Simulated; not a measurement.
## Run report: ZnO, single-point calculation

- system: ZnO (F-43m, 2 atoms in the cell)
- method: DFT PBEsol, scalar-relativistic, plane waves, PAW, no spin polarisation

The structure derives from an entry of the Crystallography Open Database. Figures and captions count atoms from 1; the log counts them from 0 in places.

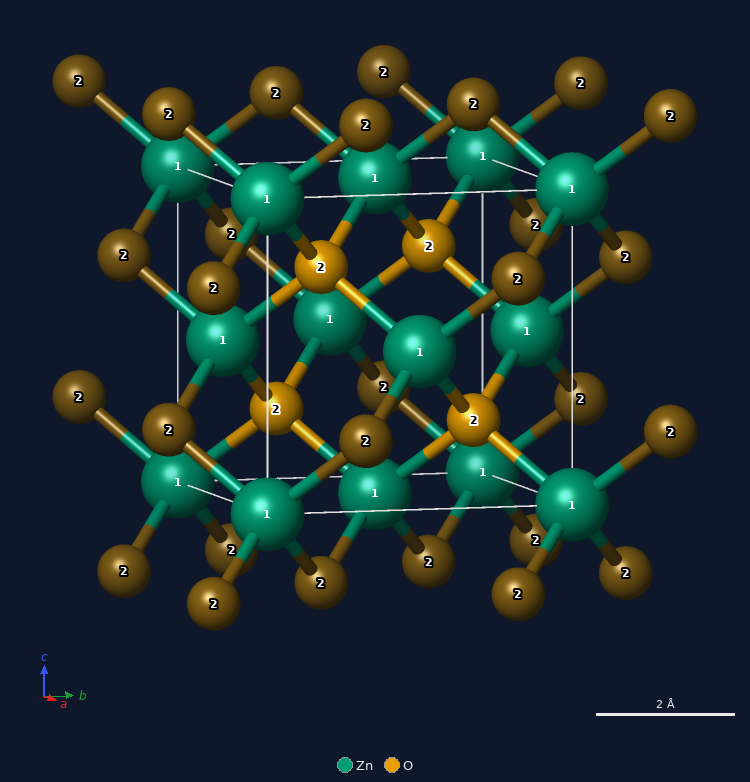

**Figure 1.** The structure as given in the input (ball-and-stick view of the cell 4 times as large as that of the calculation, set on its symmetry axes, seen slightly off an axis; neighbours outside the cell are drawn fainter; atoms are numbered from 1 in the order of the input). Near neighbours in the crystal (not all of them lie inside the picture): Zn has 4 O at 2.00 Å; O has 4 Zn at 2.00 Å.

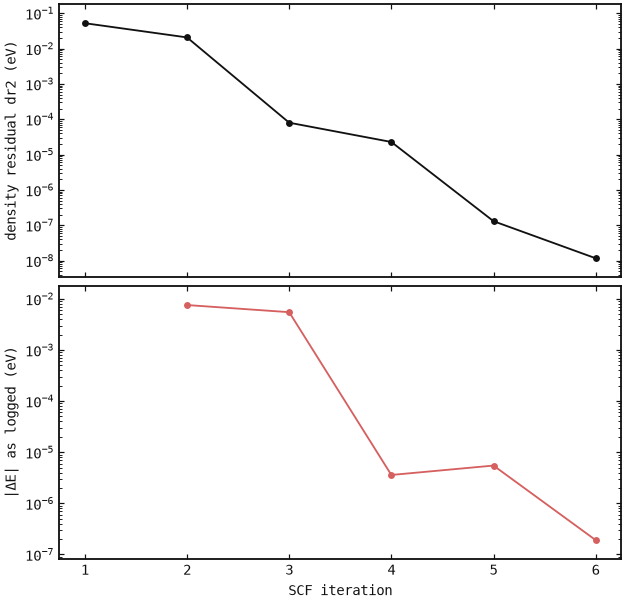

**Figure 2.** Convergence of the self-consistent field: density residual dr2 and size of the energy change against the SCF iteration. The residual falls at every step.

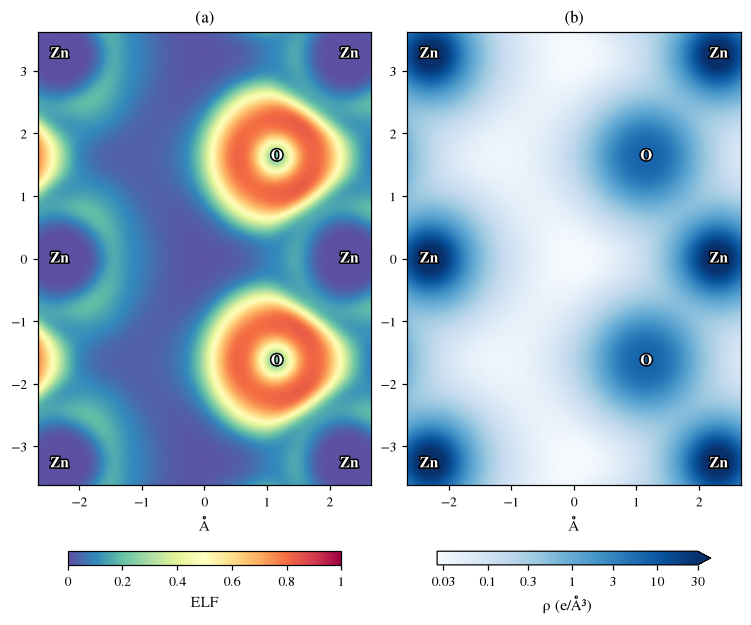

**Figure 3.** (a) ELF; (b) valence electron density on the (101) plane of the conventional cell. Atoms in the plane: Zn and O. Zn–O (2.00 Å): the density is about 0.56 e/Å³ at the midpoint; the ELF is about 0.25 at the midpoint. Away from the nuclei the density in this plane falls to 0.03 e/Å³ at its lowest. The plotted fields are those of the smooth pseudo-waves, so they aren't physical inside the PAW spheres.

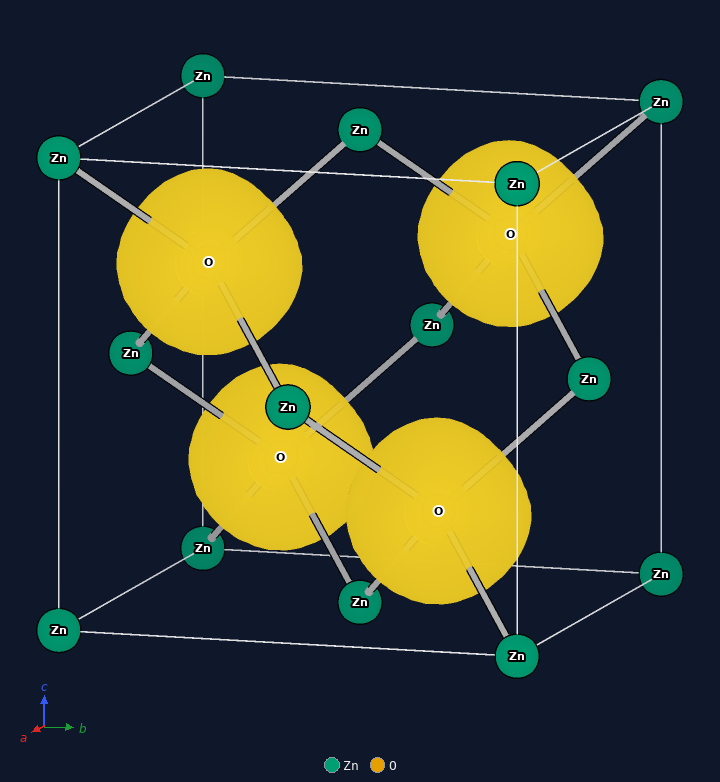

**Figure 4.** Isosurface of the ELF at 0.65 (yellow), seen slightly off an axis. Core shells and regions of very low density are left out. Sticks mark near contacts. The outline is the cell set on symmetry axes. Values along some short contacts: Zn–O (2.00 Å): the ELF is about 0.25 at the midpoint.

The input that produced these results follows, with the program's output.

Input file:
```yaml
crystal:
  lattice:
    - [0.0, 2.3145, 2.3145]
    - [2.3145, 0.0, 2.3145]
    - [2.3145, 2.3145, 0.0]
  atoms:
    - { symbol: Zn, position: [0.0, 0.0, 0.0] }
    - { symbol: O, position: [0.75, 0.75, 0.75] }
basis:
  ecutwfc: 420
kpoints:
  mp_grid: { grid: [12, 12, 12] }
hamiltonian:
  xc: pbesol
scf:
  occupations: { method: gaussian, width: 0.05 }
output:
  forces: true
  stress: true
  eigenvalues: true
  write_density: true
  write_potential: true
  elf: true
  volumetric_format: npy
```

Command:
```bash
dft run input.yaml --threads 1 --pin off --max-ram 1228MiB --backend cpu --events-out ev --progress --plain --runs-dir out
```

Log:
```
Engine: dft, aarch64-unknown-linux-gnu
Pseudopotentials: kind: paw
Pseudopotential: Zn, paw, valence charge 12, recommended cutoff 420 eV (normal), Zn.paw
Pseudopotential: O, paw, valence charge 6, recommended cutoff 420 eV (normal), O.paw
Functional definition: PBEsol
  exchange = pbesol_x
  correlation = pbesol_c
Crystal: 2 atoms, lattice volume = 24.797 Å³
Basis set: ecut = 420 eV, 531 PW (Γ), exchange–correlation on 48×48×48 points (8 copies of the dense FFT grid, shifted against one another)
Bands: 13, of which v1, the nominal top of the filled ones, is band 9 counted from 1 (8 counted from 0)
Symmetry: 24 space group operations
Space group: F-43m (ITA 216), of the structure as read, at distance tolerance 2.9e-5 Å
k-points: 72 of 1728 (time reversal used)
Non-local potential: Zn, projectors of the file, l = 0: 2, l = 1: 2, l = 2: 3, l = 3: 1
Non-local potential: O, projectors of the file, l = 0: 2, l = 1: 2, l = 2: 1
PAW form: soft (Blöchl's): semilocal exchange-correlation on the pseudo side does not see the compensation charge
PAW frozen core: Zn, regenerated for the run's functional, and the local potential with it (the file was generated under x = pbe(κ = 0.804, μ = 0.2195149727645171), c = pbe(β = 0.06672455060314922))
PAW frozen core: O, regenerated for the run's functional, and the local potential with it (the file was generated under x = pbe(κ = 0.804, μ = 0.2195149727645171), c = pbe(β = 0.06672455060314922))
PAW one-centre angular grid: Zn, 590 points (default); XC on 64 Gauss nodes
PAW one-centre angular grid: O, 110 points (default); XC on 64 Gauss nodes
Initial density: superposition of atomic densities (neutral atoms: chi_scale 0, normalization atom), corrected by the library's trained network
Initial wavefunctions: pseudopotential atomic-orbital guess
Functional: x = pbesol(κ = 0.804, μ = 0.12345679012345678), c = pbesol(β = 0.046)
SCF iter   1: F=—  HF=-3842.100049 eV  |F-HF|=—  |Δ(HF+E_count)|=         —  Δρ=1.61e-2  dr2=5.23e-2  ethr=1.77e-3  ⟨swp⟩=5.7  Hψ=5101  notcnv=0
preconditioner: auto → none  [insulator: Δε(μ)=0.378 eV  Ē_g=14.817 eV  σ=0.050 eV  W_gap=1.00  n_scr=8 (ndim 8)  ℏωp=31.6 eV  f_vac=0.023  D(μ)=0.00/eV (n_scr^D=0)  ε∞_Penn≈5.6]
SCF iter   2: F=—  HF=-3842.092488 eV  |F-HF|=—  |Δ(HF+E_count)|=   7.56e-3  Δρ=1.03e-2  dr2=2.07e-2  ethr=2.91e-4  ⟨swp⟩=2.2  Hψ=2442  notcnv=0
SCF iter   3: F=—  HF=-3842.087005 eV  |F-HF|=—  |Δ(HF+E_count)|=   5.48e-3  Δρ=6.89e-4  dr2=7.98e-5  ethr=1.15e-4  ⟨swp⟩=2.2  Hψ=1555  notcnv=0
SCF iter   4: F=—  HF=-3842.087001 eV  |F-HF|=—  |Δ(HF+E_count)|=   3.59e-6  Δρ=4.63e-4  dr2=2.27e-5  ethr=4.43e-7  ⟨swp⟩=2.0  Hψ=1508  notcnv=0
SCF iter   5: F=—  HF=-3842.087007 eV  |F-HF|=—  |Δ(HF+E_count)|=   5.48e-6  Δρ=4.00e-5  dr2=1.30e-7  ethr=1.26e-7  ⟨swp⟩=2.0  Hψ=1513  notcnv=0
SCF iter   6: F=-3842.087007 eV  HF=-3842.087007 eV  |F-HF|=8.15e-9  |Δ(HF+E_count)|=   1.91e-7  Δρ=9.69e-6  dr2=1.16e-8  ethr=5.56e-10  ⟨swp⟩=8.2  Hψ=6221  notcnv=0
SCF 1 converged in 6 iterations: F = -3842.087007 eV  dr2 = 1.16e-8
  greatest PAW one-centre occupation: 0.987 electrons in one spin orbital (limit 2), on the Zn atom at site 0 (counted from 0), in its partial waves of l = 2
SCF converged after 6 iterations
Free energy (F): -3842.087007 eV
Harris-Foulkes:  -3842.087007 eV  (|F-HF|=8.15e-9)
Internal energy: -3842.087007 eV  (E = F + TS)
E sigma→0 (E₀):  -3842.087007 eV
Fermi energy:    6.727829 eV
--- Per-component energies (eV) ---
  E_band       = 20.994367
  E_kinetic    = 303.897803
  E_local      = -2027.377793  (includes V_loc(G=0)·N_el)
  E_nonlocal   = 668.811729
  E_hartree    = 829.163869
  E_xc         = -206.930396
  E_vxc        = -144.001812  (∫ρ·V_xc dr)
  E_paw        = -1947.263361  (= ΣΔE_a)
  E_vpaw       = -438.663627  (= ΣTr[D̂ρ^β])
  E_aug_tail   = 0.002026  (compensation charges beyond the density's cutoff)
  E_ewald      = -1463.223526
  E_core_change = 0.832643  (= ΣΔE_core)
  E_smearing   = -0.000000  (= −TS)
  E_closure    = -0.000000  (closes the sum)
  Σ components = -3842.087007   (vs F -3842.087007, Δ=0.00e0)
--- Forces (eV/Å), atoms counted from 1 ---
  atom   1  Zn    -0.00000000     0.00000000     0.00000000
  atom   2  O     -0.00000000     0.00000000     0.00000000
  max |Σ_I F_I| component: 1.33e-16 eV/Å
--- Stress (GPa, compression-positive) ---
       -6.779084       0.000000      -0.000000
       -0.000000      -6.779084       0.000000
       -0.000000       0.000000      -6.779084
  P = ⅓ Tr σ = -6.7791 GPa (-67.791 kbar)
--- Band table (eV; the first three rows and the last of 72) ---
  k-point 0: bands = ["-11.2299", "0.8770", "0.8770", "0.8770", "2.0606", "2.0606", "6.4596", "6.4596", "6.4596", "6.9909", "19.5458", "19.5458", "19.5458"]
  k-point 1: bands = ["-11.1886", "0.8434", "0.8976", "0.8976", "2.0572", "2.0572", "5.8395", "6.4107", "6.4107", "7.6582", "18.9395", "19.6056", "19.6056"]
  k-point 2: bands = ["-11.0739", "0.7712", "0.9515", "0.9515", "2.0526", "2.0526", "5.0186", "6.2756", "6.2756", "8.5980", "17.6837", "19.7082", "19.7082"]
  k-point 71: bands = ["-10.3738", "0.9071", "1.5740", "1.5928", "2.0557", "2.5078", "2.8452", "3.6297", "4.4145", "13.5179", "15.0073", "17.2254", "17.3438"]
```

Key numbers:

- outcome: converged
- space group (tolerance 0.01 Å): F-43m (216)
- electrons treated: 18
- free energy: −3842.0870 eV
- Fermi energy: 6.728 eV
- gap on the k-point mesh: 0.53 eV
- pressure: −6.78 GPa
- largest force (length of the vector): under 0.001 eV/Å
- hardware: 1 thread of Arm Neoverse N1, 98 GiB of memory available, shared host
- wall time: 6.1 s
- peak memory: 0.29 GiB

The cell is under a tension of 6.8 GPa at this level, so it is not at its volume of zero pressure.
